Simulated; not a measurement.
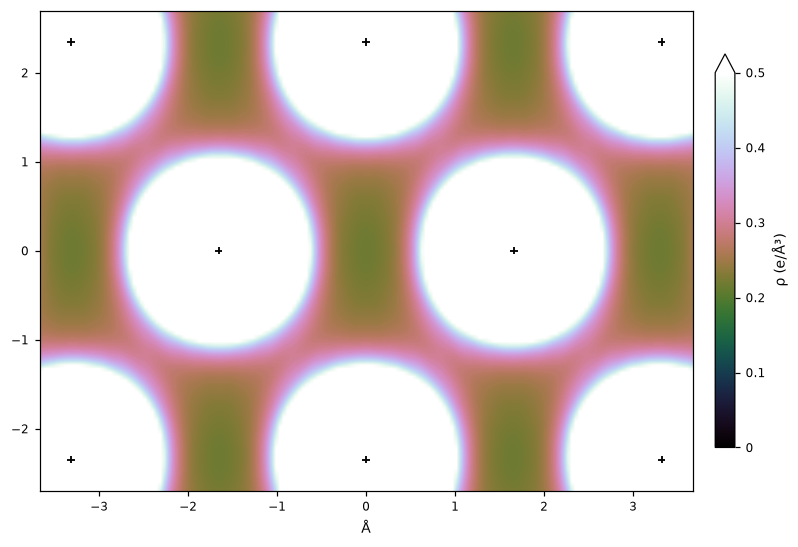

The valence electron density on a plane through atoms (crosses mark nuclei in the plane).

Computed with an electronic-structure code, DFT PBE, scalar-relativistic, plane waves, PAW.

Candidates:
A. Si16C15 (cell charge +3, with a compensating background) (cell with a defect), a = 7.59 Å, b = 7.59 Å, c = 7.59 Å, α = 109.47°, β = 109.47°, γ = 109.47°. Spin-polarised.
B. Ta16N (cell with a defect), a = 6.64 Å, b = 6.64 Å, c = 6.64 Å, α = 90.00°, β = 90.00°, γ = 90.00°. Computed without spin polarisation.
C. Ta, a = 3.32 Å, b = 3.32 Å, c = 3.32 Å, α = 90.00°, β = 90.00°, γ = 90.00°. Space group Im-3m; a cell that goes back to a database of computed crystals (as listed there, or changed since), not necessarily the ambient phase; computed without spin polarisation.

Which candidate gave the map?

Candidate C: Ta on the (011) plane of the conventional cell, which holds Ta. Ta–Ta (2.87 Å): the density is about 0.3 e/Å³ at the midpoint.

Wall times: PBE cell relaxation, 6.6 s on one thread of Intel Xeon 6975P-C (Granite Rapids); PBE relaxation (2 runs, 17 to 31 atoms), 16 s to 10 min each on 4 threads of Arm Neoverse V1. This isn't a like-for-like benchmark. The hosts were shared, so the times are rough. The program was a development build.
